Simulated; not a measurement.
## Two runs on MnSi7C8

System: MnSi7C8 (defect cell, 16 atoms in the cell, total charge +1).
Method of the first run: DFT PBE, scalar-relativistic, plane waves, PAW, spin-polarised.

The structure derives from a Materials Project entry. Text and figures count atoms from 1; the logs count them from 0 in places.

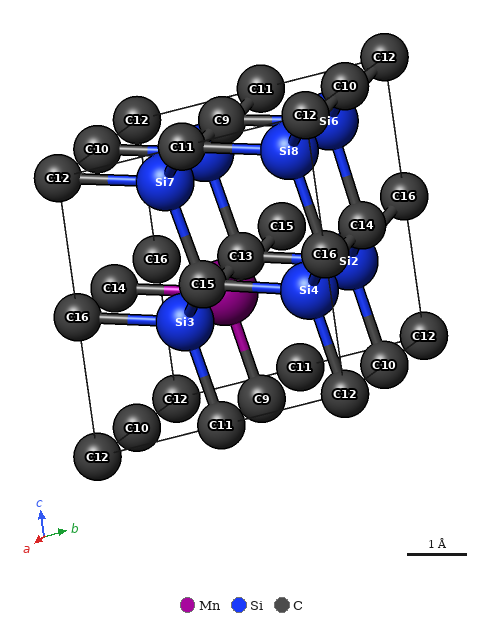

**Figure 1.** The starting structure (ball-and-stick view of the cell of the calculation, seen slightly off an axis; atoms are numbered from 1 in the order of the input). Near neighbours in the crystal (not all of them lie inside the picture): Mn has 4 C at 1.94 Å; Si has 4 C at 1.89 Å; C has 1 Mn at 1.94 Å and 3 Si at 1.89 Å; C has 4 Si at 1.89 Å.

## The input, the first run
```yaml
crystal:
  lattice:
    - [0.0, 4.3797259407, -4.3797259407]
    - [4.3797259407, 4.3797259407, 0.0]
    - [4.3797259407, 0.0, -4.3797259407]
  atoms:
    - { symbol: Mn, position: [0.375, 0.375, 0.375], spin: 4.0 }
    - { symbol: Si, position: [0.3736181584, 0.8763818416, 0.3736181584] }
    - { symbol: Si, position: [0.8763818416, 0.3736181584, 0.3736181584] }
    - { symbol: Si, position: [0.8763818416, 0.8763818416, 0.3736181584] }
    - { symbol: Si, position: [0.3736181584, 0.3736181584, 0.8763818416] }
    - { symbol: Si, position: [0.3736181584, 0.8763818416, 0.8763818416] }
    - { symbol: Si, position: [0.8763818416, 0.3736181584, 0.8763818416] }
    - { symbol: Si, position: [0.875, 0.875, 0.875] }
    - { symbol: C, position: [0.5031094183, 0.5031094183, -0.009328255] }
    - { symbol: C, position: [0.5003491789, -0.000116393, -0.000116393] }
    - { symbol: C, position: [0.999883607, 0.5003491789, -0.000116393] }
    - { symbol: C, position: [0.999883607, -0.000116393, -0.000116393] }
    - { symbol: C, position: [0.5031094183, 0.5031094183, 0.5031094183] }
    - { symbol: C, position: [0.5031094183, -0.009328255, 0.5031094183] }
    - { symbol: C, position: [0.990671745, 0.5031094183, 0.5031094183] }
    - { symbol: C, position: [0.999883607, -0.000116393, 0.5003491789] }
  host:
    lattice:
      - [0.0, 2.1898629703, 2.1898629703]
      - [2.1898629703, 0.0, 2.1898629703]
      - [2.1898629703, 2.1898629703, 0.0]
    atoms:
      - { symbol: Si, position: [0.25, 0.25, 0.25] }
      - { symbol: C, position: [0.0, 0.0, 0.0] }
total_charge: 1
basis:
  ecutwfc: 420
  xc_grid: 2
kpoints:
  mp_grid: { grid: [4, 4, 4], shift: [0.0, 0.0, 0.0] }
hamiltonian:
  xc: pbe
scf:
  occupations: { method: gaussian, width: 0.01 }
output:
  forces: true
  stress: false
  eigenvalues: true
  populations: true
  charged_corrections:
    defect_position: [0.375, 0.375, 0.375]
    epsilon: [[10.3878, 0.0, 0.0], [0.0, 10.3878, 0.0], [0.0, 0.0, 10.3878]]
  write_density: true
  write_potential: true
  elf: true
  volumetric_format: npy
magnetization:
  spin_polarized: true
relax:
  adjacent_minimum: "off"
  f_tol: 0.025
  max_steps: 45
```

Command:
```bash
dft run input.yaml --threads 4 --pin off --max-ram 8192MiB --backend cpu --events-out ev --progress --plain --runs-dir out
```

Hardware: 4 threads of Arm Neoverse V2, 24 GiB of memory available, shared host.

## Output, shortened to warnings, some set-up lines, iterations and results (the first run)
```
Basis set: ecut = 420 eV, 3287 PW (Γ), exchange–correlation on 90×90×90 points (8 copies of the dense FFT grid, shifted against one another)
Symmetry: 24 space group operations
k-points: 8 of 64 (time reversal used)
Initial density: superposition of atomic densities (chi_scale 0.1, normalization cell, long waves kept (reshape's long-wave potential 0.06 eV rms))
[...]
SCF iter   1: F=—  HF=-10379.919267 eV  |F-HF|=—  |Δ(HF+E_count)|=         —  Δρ=8.20e-2 (↑6.94e-2 ↓8.20e-2)  dr2=4.76e1  dr2_m=4.06e-1  M=2.594 μB ∫|m|=3.950 μB  β_m=0.30  …
SCF iter   2: F=—  HF=-10371.565494 eV  |F-HF|=—  |Δ(HF+E_count)|=    8.35e0  Δρ=5.13e-2 (↑4.10e-2 ↓5.13e-2)  dr2=1.56e1  dr2_m=5.67e-1  M=2.125 μB ∫|m|=3.712 μB  β_m=0.49  …
SCF iter   3: F=—  HF=-10367.833418 eV  |F-HF|=—  |Δ(HF+E_count)|=    3.73e0  Δρ=2.24e-2 (↑1.16e-2 ↓2.24e-2)  dr2=1.81e0  dr2_m=1.06e-1  M=2.098 μB ∫|m|=3.450 μB  β_m=0.51  …
SCF iter   4: F=—  HF=-10367.958261 eV  |F-HF|=—  |Δ(HF+E_count)|=   1.25e-1  Δρ=1.68e-2 (↑1.68e-2 ↓8.35e-3)  dr2=2.82e-1  dr2_m=1.62e-1  M=2.018 μB ∫|m|=3.242 μB  β_m=0.63  …
SCF iter   5: F=—  HF=-10368.053830 eV  |F-HF|=—  |Δ(HF+E_count)|=         —  Δρ=1.37e-2 (↑1.37e-2 ↓7.66e-3)  dr2=8.21e-2  dr2_m=1.66e-1  M=2.000 μB ∫|m|=2.788 μB  β_m=0.63  …
[... 27 lines ...]
SCF iter   2: F=—  HF=-10368.150763 eV  |F-HF|=—  |Δ(HF+E_count)|=   1.80e-8  Δρ=1.04e-6 (↑1.04e-6 ↓7.16e-7)  dr2=2.28e-9  dr2_m=4.29e-10  M=2.000 μB ∫|m|=2.546 μB  β_m=0.47  …
SCF iter   3: F=—  HF=-10368.150763 eV  |F-HF|=—  |Δ(HF+E_count)|=   1.80e-9  Δρ=6.29e-7 (↑5.51e-7 ↓6.29e-7)  dr2=3.34e-9  dr2_m=1.03e-10  M=2.000 μB ∫|m|=2.546 μB  β_m=0.70  …
SCF iter   4: F=-10368.150763 eV  HF=-10368.150763 eV  |F-HF|=4.11e-10  |Δ(HF+E_count)|=   6.69e-9  Δρ=4.47e-7 (↑4.47e-7 ↓1.65e-7)  dr2=5.04e-10  dr2_m=3.82e-11  M=2.000 μB …
SCF 4 converged in 4 iterations: F = -10368.150763 eV  dr2 = 5.04e-10
relax step   4: F+E_penalty+E_count = -10368.15076260 eV  Δ(F+E_penalty+E_count) = -9.263e-7 eV  max|allowed force component| = 2.273e-2 eV/Å  Δτ_max = 0.0000 Å  (4 SCF …
SCF converged after 4 iterations
Magnetization: 2.0000 μB (38.0000 up, 36.0000 down)
Absolute magnetization: 2.5465 μB (∫|ρ↑−ρ↓|, with the PAW one-centre terms)
Spin contamination: 0.0780 ħ² per cell (⟨S²⟩ above its minimum at these occupations)
Per-site moments (μB) at R_I (Å): [(1.766660929280163, 0.7912197560434496), (0.010339893422811481, 0.7736994234204635), (0.01033989342281163, 0.7736994234204634), (0.010339893422811632, 0.7736994234204634), (0.010339893422811632, 0.7736994234204634), (0.01033989342281166, 0.7736994234204634), …
Free energy (F): -10368.150763 eV
Harris-Foulkes:  -10368.150763 eV  (|F-HF|=4.11e-10)
Internal energy: -10368.150763 eV  (E = F + TS)
E sigma→0 (E₀):  -10368.150763 eV
Fermi energy:    9.816606 eV
--- Per-component energies (eV) ---
  E_band       = -100.824564
  E_kinetic    = 1318.424343
  E_local      = -3732.747241  (includes V_loc(G=0)·N_el)
  E_nonlocal   = 624.007848
  E_hartree    = 1502.838701
  E_xc         = -887.454875
  E_vxc        = -953.958337  (∫ρ·V_xc dr)
  E_paw        = -5678.754080  (= ΣΔE_a)
  E_vpaw       = -362.227613  (= ΣTr[D̂ρ^β])
  E_aug_tail   = 0.000078  (compensation charges beyond the density's cutoff)
  E_ewald      = -3514.465536
  E_smearing   = -0.000000  (= −TS)
  E_closure    = -0.000000  (closes the sum)
  E_deformation_potential = 18.322490  (in the stress; not in F)
  Σ components = -10368.150763   (vs F -10368.150763, Δ=0.00e0)
--- Forces (eV/Å), atoms counted from 1 ---
  atom   1  Mn     0.00000000     0.00000000    -0.00000000
  atom   2  Si     0.00000000     0.00000000    -0.01181553
  atom   3  Si     0.01181553    -0.00000000     0.00000000
  atom   4  Si     0.00000000    -0.01181553    -0.00000000
  atom   5  Si     0.00000000     0.01181553    -0.00000000
  atom   6  Si    -0.01181553    -0.00000000     0.00000000
  atom   7  Si     0.00000000     0.00000000     0.01181553
  atom   8  Si     0.00000000     0.00000000     0.00000000
  atom   9  C      0.02272697    -0.02272697    -0.02272697
  atom  10  C      0.00742862    -0.00742862     0.00742862
  atom  11  C     -0.00742862    -0.00742862    -0.00742862
  atom  12  C      0.00742862     0.00742862    -0.00742862
  atom  13  C     -0.02272697    -0.02272697     0.02272697
[...]
```

For the second run the input was changed thus:
```diff
-total_charge: 1
+total_charge: -1
```

Predict how the results change.

The total energies belong to different systems, so their difference says nothing on which is more stable or more accurate. The gap of 0.29 eV on the mesh closes. The net moment of the cell goes from 2.00 to 3.91 μB. The largest force goes from 0.039 to 0.012 eV/Å. A charged cell is computed with a uniform neutralising background, so its energy and pressure depend on the cell and aren't those of a real crystal. The number of SCF iterations is the same.

## Output, shortened to warnings, some set-up lines, iterations and results (the second run)
```
Basis set: ecut = 420 eV, 3287 PW (Γ), exchange–correlation on 90×90×90 points (8 copies of the dense FFT grid, shifted against one another)
Symmetry: 24 space group operations
k-points: 8 of 64 (time reversal used)
Initial density: superposition of atomic densities (chi_scale 0.1, normalization cell, long waves kept (reshape's long-wave potential 0.06 eV rms))
[...]
SCF iter   1: F=—  HF=-10358.401915 eV  |F-HF|=—  |Δ(HF+E_count)|=         —  Δρ=7.32e-2 (↑7.32e-2 ↓7.25e-2)  dr2=4.32e1  dr2_m=1.40e-1  M=4.000 μB ∫|m|=4.144 μB  β_m=0.30  …
SCF iter   2: F=—  HF=-10348.992498 eV  |F-HF|=—  |Δ(HF+E_count)|=    9.41e0  Δρ=4.06e-2 (↑3.85e-2 ↓4.06e-2)  dr2=1.31e1  dr2_m=4.68e-2  M=4.000 μB ∫|m|=4.187 μB  β_m=0.46  …
SCF iter   3: F=—  HF=-10346.256404 eV  |F-HF|=—  |Δ(HF+E_count)|=    2.74e0  Δρ=1.70e-2 (↑1.70e-2 ↓1.34e-2)  dr2=6.88e-1  dr2_m=1.25e-1  M=3.906 μB ∫|m|=4.159 μB  β_m=0.50  …
SCF iter   4: F=—  HF=-10346.245172 eV  |F-HF|=—  |Δ(HF+E_count)|=   1.12e-2  Δρ=9.82e-3 (↑6.31e-3 ↓9.82e-3)  dr2=3.11e-1  dr2_m=3.21e-2  M=3.906 μB ∫|m|=4.144 μB  β_m=0.67  …
SCF iter   5: F=—  HF=-10346.314388 eV  |F-HF|=—  |Δ(HF+E_count)|=   6.92e-2  Δρ=6.44e-3 (↑6.44e-3 ↓1.07e-3)  dr2=5.23e-2  dr2_m=1.75e-2  M=3.906 μB ∫|m|=4.126 μB  β_m=0.81  …
[... 27 lines ...]
relax step   3: F+E_penalty+E_count = -10346.40462289 eV  Δ(F+E_penalty+E_count) = -1.853e-2 eV  max|allowed force component| = 7.125e-3 eV/Å  Δτ_max = 0.0129 Å  (8 SCF …
SCF iter   1: F=—  HF=-10346.404623 eV  |F-HF|=—  |Δ(HF+E_count)|=         —  Δρ=1.72e-6 (↑1.72e-6 ↓1.59e-6)  dr2=2.00e-8  dr2_m=4.93e-11  M=3.906 μB ∫|m|=4.112 μB  β_m=0.65  …
SCF iter   2: F=-10346.404623 eV  HF=-10346.404623 eV  |F-HF|=6.77e-8  |Δ(HF+E_count)|=   3.02e-8  Δρ=3.64e-6 (↑1.75e-6 ↓3.64e-6)  dr2=7.61e-8  dr2_m=1.60e-9  M=3.906 μB …
SCF 4 converged in 2 iterations: F = -10346.404623 eV  dr2 = 7.61e-8
relax step   4: F+E_penalty+E_count = -10346.40462320 eV  Δ(F+E_penalty+E_count) = -3.130e-7 eV  max|allowed force component| = 7.185e-3 eV/Å  Δτ_max = 0.0000 Å  (2 SCF …
SCF converged after 2 iterations
Magnetization: 3.9063 μB (39.9531 up, 36.0469 down)
Absolute magnetization: 4.1146 μB (∫|ρ↑−ρ↓|, with the PAW one-centre terms)
Spin contamination: 0.1056 ħ² per cell (⟨S²⟩ above its minimum at these occupations)
Per-site moments (μB) at R_I (Å): [(2.734035835850431, 0.8107343354411188), (0.015555384706754521, 0.7705500768061372), (0.015555384706754731, 0.7705500768061369), (0.01555538470675437, 0.7705500768061379), (0.015555384706754568, 0.7705500768061373), (0.015555384706754443, 0.7705500768061376), …
Free energy (F): -10346.404623 eV
Harris-Foulkes:  -10346.404623 eV  (|F-HF|=6.77e-8)
Internal energy: -10346.403994 eV  (E = F + TS)
E sigma→0 (E₀):  -10346.404308 eV
Entropy (-TS):   -0.000630 eV (-0.039 meV/atom)
Fermi energy:    11.428486 eV
--- Per-component energies (eV) ---
  E_band       = -66.942394
  E_kinetic    = 1358.002339
  E_local      = -3707.419096  (includes V_loc(G=0)·N_el)
  E_nonlocal   = 637.036233
  E_hartree    = 1499.130352
  E_xc         = -910.343346
  E_vxc        = -983.749760  (∫ρ·V_xc dr)
  E_paw        = -5684.166725  (= ΣΔE_a)
  E_vpaw       = -369.055213  (= ΣTr[D̂ρ^β])
  E_aug_tail   = 0.000081  (compensation charges beyond the density's cutoff)
  E_ewald      = -3538.643832
  E_smearing   = -0.000630  (= −TS)
  E_closure    = -0.000000  (closes the sum)
  E_deformation_potential = -18.322490  (in the stress; not in F)
  Σ components = -10346.404623   (vs F -10346.404623, Δ=0.00e0)
--- Forces (eV/Å), atoms counted from 1 ---
  atom   1  Mn    -0.00000000     0.00000000    -0.00000000
  atom   2  Si     0.00000000     0.00000000     0.00131625
  atom   3  Si    -0.00131625     0.00000000     0.00000000
  atom   4  Si     0.00000000     0.00131625    -0.00000000
  atom   5  Si     0.00000000    -0.00131625    -0.00000000
  atom   6  Si     0.00131625     0.00000000     0.00000000
  atom   7  Si     0.00000000     0.00000000    -0.00131625
  atom   8  Si     0.00000000     0.00000000     0.00000000
  atom   9  C     -0.00718482     0.00718482     0.00718482
  atom  10  C     -0.00198510     0.00198510    -0.00198510
  atom  11  C      0.00198510     0.00198510     0.00198510
  atom  12  C     -0.00198510    -0.00198510     0.00198510
  atom  13  C      0.00718482     0.00718482    -0.00718482
[...]
```

## The two runs side by side

| quantity | the first run | the second run |
| --- | --- | --- |
| outcome | converged | converged |
| free energy per atom (eV) | −648.0094 | −646.6503 |
| gap on the mesh (eV) | 0.29 | 0.00 |
| net moment of the cell (μB) | 2.00 | 3.91 |
| absolute moment of the cell (μB) | 2.55 | 4.11 |
| largest force (eV/Å) | 0.039 | 0.012 |
| SCF iterations | 29 | 29 |
| irreducible k-points | 8 | 8 |
| wall time (shared host) | 15 s | 16 s |
